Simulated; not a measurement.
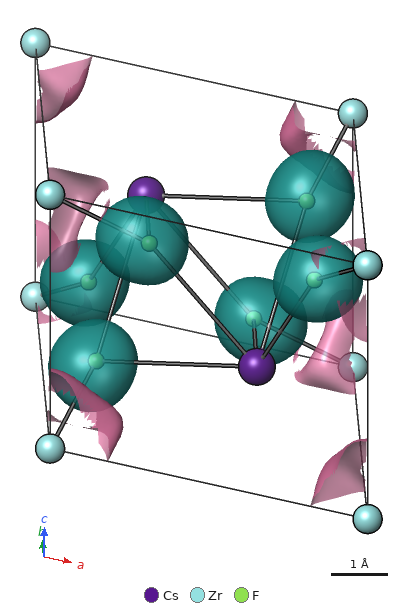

The picture shows: Cs2ZrF6. Deformation density (self-consistent density less superposed neutral spherical atoms): teal surfaces at +0.06 and pink ones at −0.06 e/Å³, in the conventional cell seen at an oblique angle (the regions close to the nuclei are left out). Cores are masked to 1.0 Å (Cs), 1.0 Å (Zr) and 0.6 Å (F).

Space group P-3m1; not relaxed (largest force 0.6 eV/Å).

The calculation used DFT PBE, scalar-relativistic, plane waves, PAW.

In a PAW calculation such maps are meaningful between the atoms, not at the nuclei.

Question: Read the map: where is density gained and where lost?

Answer: F–Zr (2.03 Å): Δρ is +0.05 e/Å³ at the midpoint (inside or at the edge of a masked core, so read it with care).
Cs–F (3.14 Å): Δρ is −0.008 e/Å³ at the midpoint, so little or no bond charge builds up halfway.
Over the whole cell, outside the masked cores, the largest gain, 0.22 e/Å³, lies 0.7 Å from a fluorine nucleus, and the largest loss lies at the edge of the masked core of Zr.
The rearranged charge, half the integral of |Δρ|, is about 0.22 e an atom.
Bader charges: Cs +0.93, Zr +2.76 and F −0.77 e.

Question: Does the calculation give a gap?

Answer: It is gapped, with a Kohn–Sham gap of 6.3 eV on the k-point mesh.

Cost: the run behind this (9 atoms in its input) took 2 min on one thread of Arm Neoverse N1, with a peak memory of 0.53 GiB. The command was `dft run input.yaml --threads 1 --pin off --max-ram 3072MiB --backend cpu --events-out ev --progress --plain --runs-dir out`. The host was shared, so the time is rough. The program was a development build.
